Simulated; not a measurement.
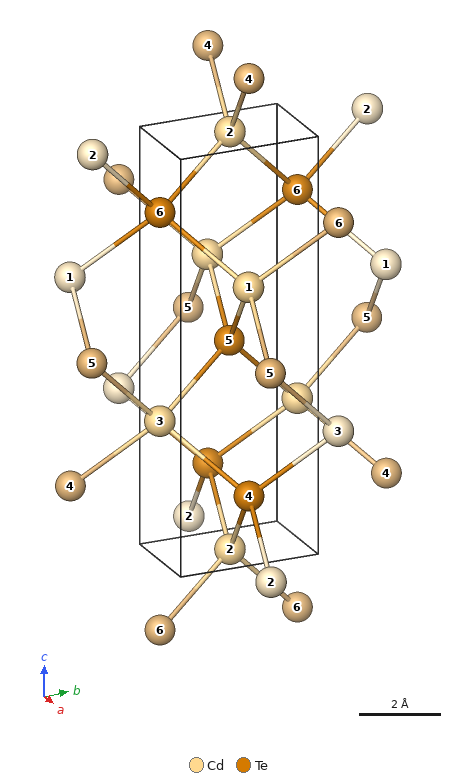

Fig. 1: The starting structure (ball-and-stick view of the cell of the calculation, seen slightly off an axis; neighbours outside the cell are drawn fainter; atoms are numbered from 1 in the order of the input).

Geometry relaxation of CdTe

System: CdTe (6 atoms in the cell).
Method: DFT r2SCAN+rVV10, scalar-relativistic, plane waves, PAW.

The structure derives from a Materials Project entry. The run did not end well. It belongs to a series of runs on one base structure; here: dispersion relaxed: r2SCAN, rVV10. Figures and captions count atoms from 1; the log counts them from 0 in places.

**Log**
```
Engine: dft, x86_64-unknown-linux-gnu
Pseudopotentials: kind: paw
Pseudopotential: Cd, paw, valence charge 20, recommended cutoff 500 eV (meta_gga), Cd.paw
Pseudopotential: Te, paw, valence charge 16, recommended cutoff 500 eV (meta_gga), Te.paw
Functional definition: r2SCAN+rVV10
  parameter k0 = 0.174
  parameter k1 = 0.065
  parameter a1 = 4.9479
  exchange = r2scan_x(k0 = k0, k1 = k1, a1 = a1)
  correlation = r2scan_c + rvv10(11.95, 0.0093)
Crystal: 6 atoms, lattice volume = 194.482 Å³
Basis set: ecut = 500 eV, 4965 PW (Γ), exchange–correlation on 160×160×360 points (64 copies of the dense FFT grid, shifted against one another)
Bands: 65, of which v1, the nominal top of the filled ones, is band 54 counted from 1 (53 counted from 0)
Symmetry: 6 space group operations
Space group: P3121 (ITA 152), of the structure as read, at distance tolerance 5.8e-5 Å
k-points: 69 of 576 (time reversal used)
Non-local potential: Cd, projectors of the file, l = 0: 3, l = 1: 2, l = 2: 2, l = 3: 1
Non-local potential: Te, projectors of the file, l = 0: 2, l = 1: 2, l = 2: 2, l = 3: 2
PAW form: soft (Blöchl's): semilocal exchange-correlation on the pseudo side does not see the compensation charge
rVV10 density: all electrons in the spheres
PAW frozen core: Cd, regenerated for the run's functional (the file was generated under x = pbe(κ = 0.804, μ = 0.2195149727645171), c = pbe(β = 0.06672455060314922))
PAW frozen core: Te, regenerated for the run's functional (the file was generated under x = pbe(κ = 0.804, μ = 0.2195149727645171), c = pbe(β = 0.06672455060314922))
PAW one-centre angular grid: Cd, 590 points (default); XC on 160 Gauss nodes
PAW one-centre angular grid: Te, 590 points (default); XC on 160 Gauss nodes
Initial density: superposition of atomic densities (neutral atoms: chi_scale 0, normalization atom), corrected by the library's trained network
Initial wavefunctions: pseudopotential atomic-orbital guess
Functional: x = r2scan, c = r2scan + rvv10(b = 11.95, C = 0.0093); τ floored in thin density (d = 2e-4 eV/Å³)
SCF iter   1: F=—  HF=-45780.091125 eV  |F-HF|=—  |Δ(HF+E_count)|=         —  Δρ=4.43e-3  dr2=1.72e-2  dr2_τ=3.22e-2  ethr=1.77e-3  ⟨swp⟩=7.9  Hψ=17802  notcnv=0  defer=54
preconditioner: auto → Resta (q_TF=auto, 2.474 Å⁻¹)  ε∞=3.9  [insulator: Δε(μ)=0.450 eV  Ē_g=11.586 eV  σ=0.100 eV  W_gap=1.00  n_scr=50 (ndim 8)  ℏωp=19.6 eV  f_vac=0.062  D(μ)=0.00/eV (n_scr^D=0)  ε∞_Penn≈3.9]
SCF iter   2: F=—  HF=-45780.111065 eV  |F-HF|=—  |Δ(HF+E_count)|=   1.99e-2  Δρ=2.53e-3  dr2=5.23e-3  dr2_τ=1.04e-3  ethr=1.60e-5  ⟨swp⟩=2.0  Hψ=7038  notcnv=0  defer=87
SCF iter   3: F=—  HF=-45780.114562 eV  |F-HF|=—  |Δ(HF+E_count)|=   3.50e-3  Δρ=4.18e-4  dr2=4.46e-4  dr2_τ=7.17e-6  ethr=4.85e-6  ⟨swp⟩=2.0  Hψ=7887  notcnv=0  defer=87
SCF iter   4: F=—  HF=-45780.114655 eV  |F-HF|=—  |Δ(HF+E_count)|=   9.31e-5  Δρ=1.13e-4  dr2=2.93e-5  dr2_τ=1.67e-6  ethr=4.13e-7  ⟨swp⟩=2.0  Hψ=7073  notcnv=0  defer=87
SCF iter   5: F=—  HF=-45780.114634 eV  |F-HF|=—  |Δ(HF+E_count)|=   2.11e-5  Δρ=5.16e-5  dr2=6.18e-6  dr2_τ=1.71e-7  ethr=2.72e-8  ⟨swp⟩=2.0  Hψ=7074  notcnv=0  defer=87
SCF iter   6: F=—  HF=-45780.114637 eV  |F-HF|=—  |Δ(HF+E_count)|=   3.52e-6  Δρ=1.01e-5  dr2=3.13e-7  dr2_τ=4.63e-9  ethr=5.72e-9  ⟨swp⟩=2.0  Hψ=6038  notcnv=0  defer=87
SCF iter   7: F=-45780.114638 eV  HF=-45780.114638 eV  |F-HF|=2.09e-8  |Δ(HF+E_count)|=   2.52e-7  Δρ=4.05e-6  dr2=2.81e-8  dr2_τ=9.99e-10  ethr=9.26e-11  ⟨swp⟩=10.9  Hψ=20906  notcnv=0
SCF 1 converged in 7 iterations: F = -45780.114638 eV  dr2 = 2.81e-8
  greatest PAW one-centre occupation: 1.001 electrons in one spin orbital (limit 2), on the Cd atom at site 2 (counted from 0), in its partial waves of l = 1
relax step   1: F+E_penalty+E_count = -45780.11463755 eV  Δ(F+E_penalty+E_count) = +0.000e0 eV  max|allowed force component| = 7.641e-3 eV/Å  Δτ_max = 0.0000 Å  P = -2.125 GPa  Ω = 194.482 Å³  (7 SCF iters, dr2 threshold 1.00e-7 eV, accepted)
Crystal: 6 atoms, lattice volume = 178.951 Å³
Basis set: ecut = 500 eV, 4543 PW (Γ), exchange–correlation on 160×160×360 points (64 copies of the dense FFT grid, shifted against one another)
rVV10 density: all electrons in the spheres
Initial density: handed on by an earlier stage of this run
Initial wavefunctions: those handed on with the density
iter 1 solved again at ethr=1.94e-5 eV; its pass at ethr=3.10e-3 eV (dr2=2.09e-2 eV) is discarded
SCF iter   1: F=—  HF=-45779.403188 eV  |F-HF|=—  |Δ(HF+E_count)|=         —  Δρ=3.32e-3  dr2=2.23e-2  dr2_τ=5.43e-1  ethr=1.94e-5  ⟨swp⟩=2.0  Hψ=22016  notcnv=0
preconditioner: auto → Resta (q_TF=auto, 2.508 Å⁻¹)  ε∞=3.9  [insulator: Δε(μ)=0.526 eV  Ē_g=11.935 eV  σ=0.100 eV  W_gap=1.00  n_scr=50 (ndim 8)  ℏωp=20.4 eV  f_vac=0.017  D(μ)=0.00/eV (n_scr^D=0)  ε∞_Penn≈3.9]
SCF iter   2: F=—  HF=-45780.153142 eV  |F-HF|=—  |Δ(HF+E_count)|=   7.50e-1  Δρ=1.37e-3  dr2=3.86e-3  dr2_τ=4.67e-4  ethr=1.94e-5  ⟨swp⟩=3.0  Hψ=10400  notcnv=0  defer=1
SCF iter   3: F=—  HF=-45780.153655 eV  |F-HF|=—  |Δ(HF+E_count)|=   5.13e-4  Δρ=8.97e-4  dr2=1.70e-3  dr2_τ=4.61e-5  ethr=3.57e-6  ⟨swp⟩=2.0  Hψ=7938  notcnv=0  defer=1
SCF iter   4: F=—  HF=-45780.154022 eV  |F-HF|=—  |Δ(HF+E_count)|=   3.67e-4  Δρ=1.87e-4  dr2=7.00e-5  dr2_τ=5.62e-6  ethr=1.58e-6  ⟨swp⟩=2.0  Hψ=6341  notcnv=0  defer=1
SCF iter   5: F=—  HF=-45780.153954 eV  |F-HF|=—  |Δ(HF+E_count)|=   6.78e-5  Δρ=7.36e-5  dr2=7.29e-6  dr2_τ=3.18e-7  ethr=6.48e-8  ⟨swp⟩=2.1  Hψ=7127  notcnv=0  defer=1
SCF iter   6: F=—  HF=-45780.153960 eV  |F-HF|=—  |Δ(HF+E_count)|=   6.07e-6  Δρ=3.12e-5  dr2=2.40e-6  dr2_τ=5.19e-8  ethr=6.75e-9  ⟨swp⟩=2.3  Hψ=5999  notcnv=0  defer=1
SCF iter   7: F=—  HF=-45780.153960 eV  |F-HF|=—  |Δ(HF+E_count)|=   6.66e-8  Δρ=1.86e-5  dr2=6.73e-7  dr2_τ=7.60e-9  ethr=2.22e-9  ⟨swp⟩=2.2  Hψ=6027  notcnv=0  defer=1
SCF iter   8: F=-45780.153960 eV  HF=-45780.153960 eV  |F-HF|=1.91e-8  |Δ(HF+E_count)|=   2.06e-8  Δρ=7.15e-6  dr2=1.12e-7  dr2_τ=1.23e-9  ethr=5.56e-10  ⟨swp⟩=5.1  Hψ=15322  notcnv=0
the search or the solves at the SCF's close seem to have found levels that the self-consistency loop had missed (the run counts 1). By its estimate they hold under 1e-12 electrons; where the run keeps them, the occupations were computed again with them
SCF 2 converged in 8 iterations: F = -45780.153960 eV  dr2 = 1.12e-7
  greatest PAW one-centre occupation: 1.001 electrons in one spin orbital (limit 2), on the Cd atom at site 0 (counted from 0), in its partial waves of l = 1
relax step   2: F+E_penalty+E_count = -45780.15395995 eV  Δ(F+E_penalty+E_count) = -3.932e-2 eV  max|allowed force component| = 8.153e-3 eV/Å  Δτ_max = 0.0012 Å  P = +1.744 GPa  Ω = 178.951 Å³  energy of the carried Pulay correction = +4.025e-3 eV  (8 SCF iters, dr2 threshold 6.00e-7 eV, accepted)
Crystal: 6 atoms, lattice volume = 185.524 Å³
Basis set: ecut = 500 eV, 4701 PW (Γ), exchange–correlation on 160×160×360 points (64 copies of the dense FFT grid, shifted against one another)
rVV10 density: all electrons in the spheres
iter 1 solved again at ethr=4.91e-6 eV; its pass at ethr=3.10e-3 eV (dr2=5.30e-3 eV) is discarded
SCF iter   1: F=—  HF=-45780.058879 eV  |F-HF|=—  |Δ(HF+E_count)|=         —  Δρ=1.81e-3  dr2=6.00e-3  dr2_τ=1.07e-1  ethr=4.91e-6  ⟨swp⟩=2.0  Hψ=21869  notcnv=0
preconditioner: auto → Resta (q_TF=auto, 2.493 Å⁻¹)  ε∞=3.9  [insulator: Δε(μ)=0.707 eV  Ē_g=11.743 eV  σ=0.100 eV  W_gap=1.00  n_scr=50 (ndim 8)  ℏωp=20.0 eV  f_vac=0.044  D(μ)=0.00/eV (n_scr^D=0)  ε∞_Penn≈3.9]
SCF iter   2: F=—  HF=-45780.184047 eV  |F-HF|=—  |Δ(HF+E_count)|=   1.25e-1  Δρ=7.36e-4  dr2=1.03e-3  dr2_τ=9.94e-5  ethr=4.91e-6  ⟨swp⟩=3.0  Hψ=9314  notcnv=0
SCF iter   3: F=—  HF=-45780.183959 eV  |F-HF|=—  |Δ(HF+E_count)|=   8.74e-5  Δρ=4.13e-4  dr2=3.90e-4  dr2_τ=6.17e-6  ethr=9.57e-7  ⟨swp⟩=3.0  Hψ=8079  notcnv=0
SCF iter   4: F=—  HF=-45780.183917 eV  |F-HF|=—  |Δ(HF+E_count)|=   4.23e-5  Δρ=1.01e-4  dr2=2.43e-5  dr2_τ=1.09e-6  ethr=3.61e-7  ⟨swp⟩=2.0  Hψ=6348  notcnv=0
SCF iter   5: F=—  HF=-45780.183919 eV  |F-HF|=—  |Δ(HF+E_count)|=   2.44e-6  Δρ=4.45e-5  dr2=3.17e-6  dr2_τ=6.62e-8  ethr=2.25e-8  ⟨swp⟩=2.0  Hψ=6348  notcnv=0
SCF iter   6: F=—  HF=-45780.183920 eV  |F-HF|=—  |Δ(HF+E_count)|=   7.68e-7  Δρ=2.59e-5  dr2=1.41e-6  dr2_τ=1.28e-8  ethr=5.56e-10  ⟨swp⟩=6.8  Hψ=18065  notcnv=0
SCF iter   7: F=-45780.183920 eV  HF=-45780.183920 eV  |F-HF|=1.36e-7  |Δ(HF+E_count)|=   5.45e-8  Δρ=1.46e-5  dr2=3.82e-7  dr2_τ=1.80e-9  ethr=5.56e-10  ⟨swp⟩=3.0  Hψ=14854  notcnv=0
SCF 3 converged in 7 iterations: F = -45780.183920 eV  dr2 = 3.82e-7
  greatest PAW one-centre occupation: 1.001 electrons in one spin orbital (limit 2), on the Cd atom at site 1 (counted from 0), in its partial waves of l = 1
relax step   3: F+E_penalty+E_count = -45780.18391998 eV  Δ(F+E_penalty+E_count) = -2.996e-2 eV  max|allowed force component| = 2.061e-3 eV/Å  Δτ_max = 0.0007 Å  P = -0.142 GPa  Ω = 185.524 Å³  energy of the carried Pulay correction = +2.280e-3 eV  (7 SCF iters, dr2 threshold 6.00e-7 eV, accepted)
```

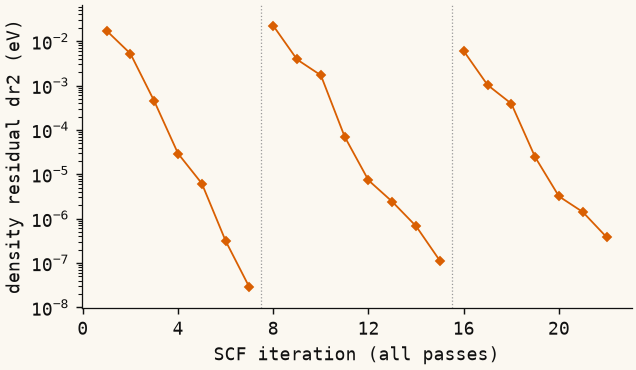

Fig. 2: Convergence of the self-consistent field: density residual dr2 against the SCF iteration. The dotted lines part the SCF passes of the relaxation: geometry steps, rejected trials and re-solves on a re-selected basis. The passes take 7, 8 and 7 iterations.

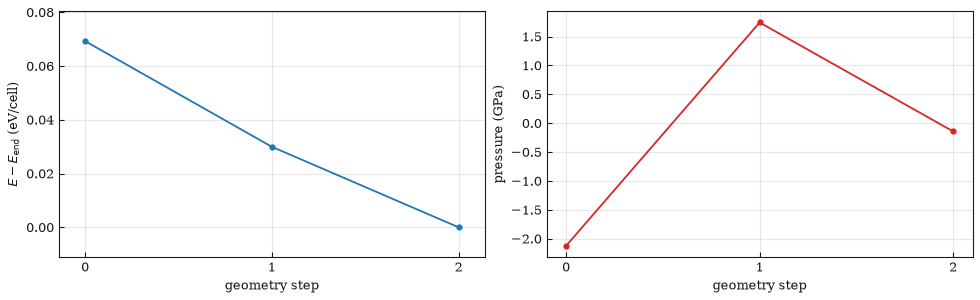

Fig. 3: Progress of the relaxation, step by step (the first geometry is step 0 here and step 1 in the log).

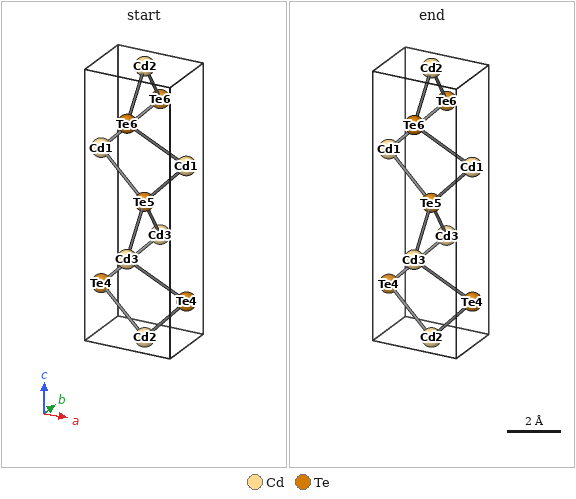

Fig. 4: Before (left) and after (right) the relaxation, at one scale (ball-and-stick view of the cell of the calculation, seen slightly off an axis). The run was cut off at its time limit before it had confirmed the relaxation, so the last structure need not be the relaxed one. After 2 geometry steps the energy has fallen by 69.3 meV per cell of the calculation. Largest force component: 0.0076 eV/Å at the start, 0.0021 eV/Å at the end. Pressure: −2.12 GPa at the start and −0.14 GPa at the end. The atoms keep their places relative to the cell (all moves are under 0.005 Å). The volume changes by −4.6 %, with a = b 4.625 → 4.532 Å (−2.0 %), c 10.500 → 10.429 Å (−0.7 %). Among the contacts that change: Cd1–Te5 2.907 → 2.862 Å. The space group stays P3_121 (No. 152). (Atoms are counted from 1 in the order of the input.)

```
Crystal: 6 atoms, lattice volume = 184.974 Å³
Basis set: ecut = 500 eV, 4677 PW (Γ), exchange–correlation on 160×160×360 points (64 copies of the dense FFT grid, shifted against one another)
rVV10 density: all electrons in the spheres
```

**Trajectory as extended XYZ (Å, eV, eV/Å), 3 frames, from step=1 to step=3**
```
6
Lattice="4.6247 0.0000 0.0000 -2.3123 4.0051 0.0000 0.0000 0.0000 10.5000" Properties=species:S:1:pos:R:3:forces:R:3 step=1 energy=-45780.11464 pressure_GPa=-2.12
Cd   -1.1414    1.9770    7.0000   -0.0020   0.0035   0.0000
Cd    1.1709    2.0281    0.0000   -0.0020  -0.0035   0.0000
Cd    2.2829    0.0000    3.5000    0.0040   0.0000   0.0000
Te   -1.1495    1.9910    1.7500   -0.0038   0.0066   0.0000
Te    1.1628    2.0141    5.2500   -0.0038  -0.0066   0.0000
Te    2.2990    0.0000    8.7500    0.0076   0.0000   0.0000
6
Lattice="4.4800 0.0000 0.0000 -2.2400 3.8798 0.0000 0.0000 0.0000 10.2957" Properties=species:S:1:pos:R:3:forces:R:3 step=2 energy=-45780.15396 pressure_GPa=1.74
Cd   -1.1058    1.9153    6.8638   -0.0004   0.0007   0.0000
Cd    1.1342    1.9645    0.0000   -0.0004  -0.0007   0.0000
Cd    2.2115    0.0000    3.4319    0.0008   0.0000   0.0000
Te   -1.1130    1.9278    1.7159    0.0041  -0.0071   0.0000
Te    1.1270    1.9520    5.1478    0.0041   0.0071   0.0000
Te    2.2260    0.0000    8.5797   -0.0082   0.0000   0.0000
6
Lattice="4.5322 0.0000 0.0000 -2.2661 3.9250 0.0000 0.0000 0.0000 10.4294" Properties=species:S:1:pos:R:3:forces:R:3 step=3 energy=-45780.18392 pressure_GPa=-0.14
Cd   -1.1190    1.9382    6.9529   -0.0010   0.0018   0.0000
Cd    1.1471    1.9868    0.0000   -0.0010  -0.0018   0.0000
Cd    2.2380    0.0000    3.4765    0.0021   0.0000   0.0000
Te   -1.1263    1.9508    1.7382    0.0001  -0.0002   0.0000
Te    1.1398    1.9742    5.2147    0.0001   0.0002   0.0000
Te    2.2526    0.0000    8.6911   -0.0003   0.0000   0.0000
```

This output came from the following input.

**Input file**
```yaml
crystal:
  lattice:
    - [4.6246684451, 0.0, 0.0]
    - [-2.3123342226, 4.0050803575, 0.0]
    - [0.0, 0.0, 10.499976]
  atoms:
    - { symbol: Cd, position: [0.0, 0.493627, 0.6666666667] }
    - { symbol: Cd, position: [0.506373, 0.506373, 0.0] }
    - { symbol: Cd, position: [0.493627, 0.0, 0.3333333333] }
    - { symbol: Te, position: [0.0, 0.497123, 0.1666666667] }
    - { symbol: Te, position: [0.502877, 0.502877, 0.5] }
    - { symbol: Te, position: [0.497123, 0.0, 0.8333333333] }
basis:
  ecutwfc: 500
kpoints:
  mp_grid: { grid: [12, 12, 4] }
hamiltonian:
  xc: r2scan
  dispersion: rvv10
scf:
  occupations: { method: gaussian, width: 0.1 }
output:
  forces: true
  stress: true
  eigenvalues: true
relax:
  adjacent_minimum: "off"
  f_tol: 0.01
  max_steps: 60
  cell: { stress_tol: 0.05 }
```

Launch command:
```bash
dft run input.yaml --threads 1 --pin off --max-ram 2560MiB --backend cpu --events-out ev --progress --plain --runs-dir out
```

**What the run reported**

- outcome: stopped at the time limit
- space group (tolerance 0.01 Å): P3₁21 (152)
- final cell: a = 4.532 Å, b = 4.532 Å, c = 10.429 Å, α = 90.00°, β = 90.00°, γ = 120.00°
- hardware: 1 thread of Intel Xeon @ 2.50GHz (Skylake/Cascade Lake), 189 GiB of memory available, shared host
- wall time: 14 min
- peak memory: 1.4 GiB

The run was cut off by its time limit, so the output is incomplete.
